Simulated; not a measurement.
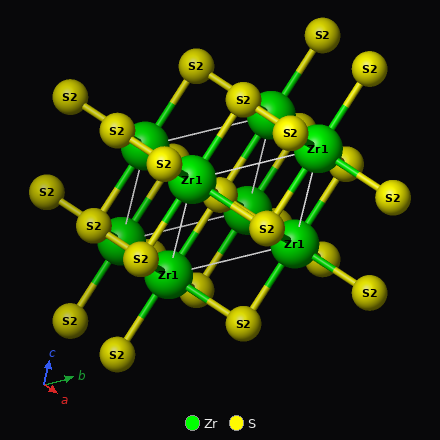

The system is ZrS (Fm-3m, No. 225; 2 atoms in the cell); the picture shows the reference structure. The energy is mapped over volume and a fixed ferromagnetic moment. Coordinates scanned: (1) volume per atom; (2) total spin moment of the cell, held fixed. Nothing is relaxed (shape and fractional coordinates fixed). The grid has 7 × 9 points. Points are written as (first, second). Energies: meV/atom, counted from the lowest grid point. The moment is held fixed and parallel; antiferromagnetic orders weren't tried. These are results of DFT PBE, scalar-relativistic, plane waves, PAW, not measurements. Settings: cutoff 420 eV, k-mesh 16×16×16, gaussian smearing 0.15 eV.

Its coordinates:

```yaml
crystal:
  lattice:
    - [0.00000, 2.61449, 2.61449]
    - [2.61449, 0.00000, 2.61449]
    - [2.61449, 2.61449, 0.00000]
  atoms:
    - { symbol: Zr, position: [0.00000, 0.00000, 0.00000] }
    - { symbol: S, position: [0.50000, 0.50000, 0.50000] }
```

Range: volume per atom from 14.65 to 21.09 Å³; total spin moment of the cell, held fixed from 0.000 to 1.000 μB.

**What landscape does the calculation give?**

The lowest grid point is at (17.87 Å³, 0.000 μB). It lies on the edge of the map, which is a mirror line here (the non-magnetic state). The highest grid point, (14.65 Å³, 1.000 μB), lies 530 meV/atom above the lowest.

```
second ↓, first →  14.65  15.73  16.80  17.87  18.94  20.02  21.09
            1.000    530    298    173    125    133    181    258
            0.875    485    258    138     95    107    158    238
            0.750    447    226    110     70     85    139    222
            0.625    417    199     86     49     67    124    209
            0.500    392    176     66     32     52    111    198
            0.375    372    159     51     18     40    101    189
            0.250    357    145     39      8     31     93    183
            0.125    347    137     32      2     26     89    179
            0.000    343    134     30      0     24     87    178
```

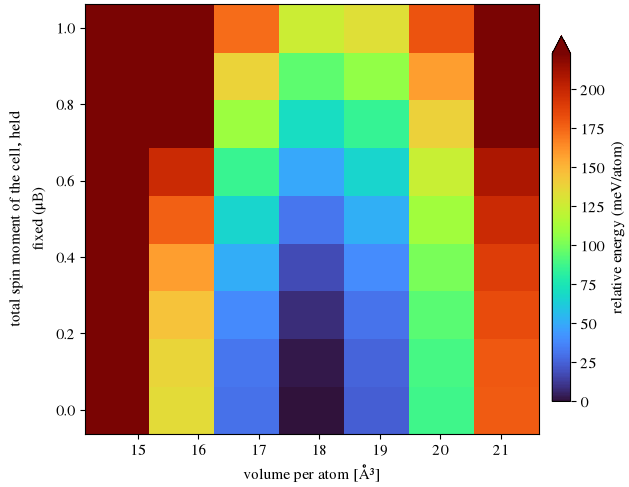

Drawn: one coloured cell a grid point, one colour for all values above the top of the scale.

Time for the 63 points that were run: 10 min on 2 threads of Arm Neoverse N1, with other jobs on the host.

PAW datasets: the set soft_1.
